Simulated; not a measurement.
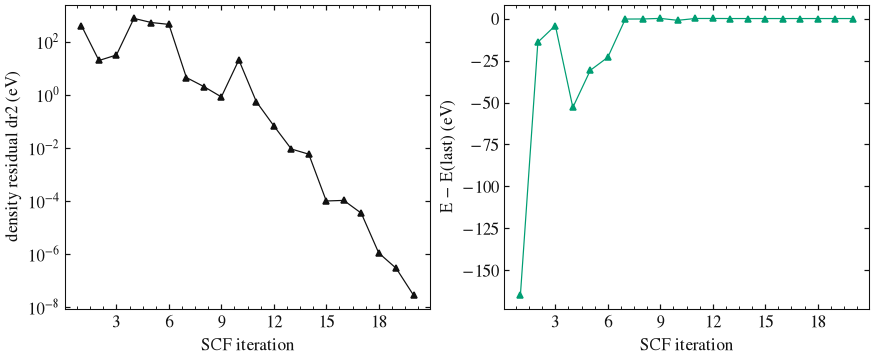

The plot shows the SCF iterations of a calculation: density residual dr2, Harris–Foulkes energy less its last value. The starting density is a sum of atomic densities corrected by a trained network.

MgCuAs (6 atoms in the cell, total charge +10), run with an electronic-structure code.

```
crystal:
  lattice:
    - [4.0065930643, 0.0, 0.0]
    - [0.0, 4.0065930643, 0.0]
    - [0.0, 0.0, 6.310089107]
  atoms:
    - { symbol: Mg, position: [0.5, 0.0, 0.3195892759] }
    - { symbol: Mg, position: [0.0, 0.5, 0.6804107241] }
    - { symbol: Cu, position: [0.0, 0.0, 0.0] }
    - { symbol: Cu, position: [0.5, 0.5, 0.0] }
    - { symbol: As, position: [0.5, 0.0, 0.7458085817] }
    - { symbol: As, position: [0.0, 0.5, 0.2541914183] }
basis:
  ecutwfc: 420
kpoints:
  mp_grid: { grid: [10, 10, 6] }
hamiltonian:
  xc: pbe
scf:
  occupations: { method: gaussian, width: 0.1 }
  max_iter: 80
output:
  forces: true
  eigenvalues: true
  stress: true
total_charge: 10
```

Run as:
```bash
dft run input.yaml --threads 2 --pin off --max-ram 4096MiB --backend cpu --events-out ev --progress --plain --runs-dir out
```

### How did this run end?

It converged, after 20 iterations. The residual falls unevenly and jumps up by a factor of two or more twice on the way down, most sharply at step 10 (by a factor of about 25).

### Read the residual at the first and at the last step drawn.

It starts near 400 and ends near 3 × 10⁻⁸ eV.

### Is anything amiss with this input?

The input holds a fault (a charge that the system can't hold). The SCF closed all the same, which doesn't make the results meaningful for the real system.

Run time: the run behind this (6 atoms in its input) needed 28 s of wall time on 2 threads of Intel Xeon Platinum 8259CL (Skylake/Cascade Lake). The host was shared with other jobs. The program was a development build.
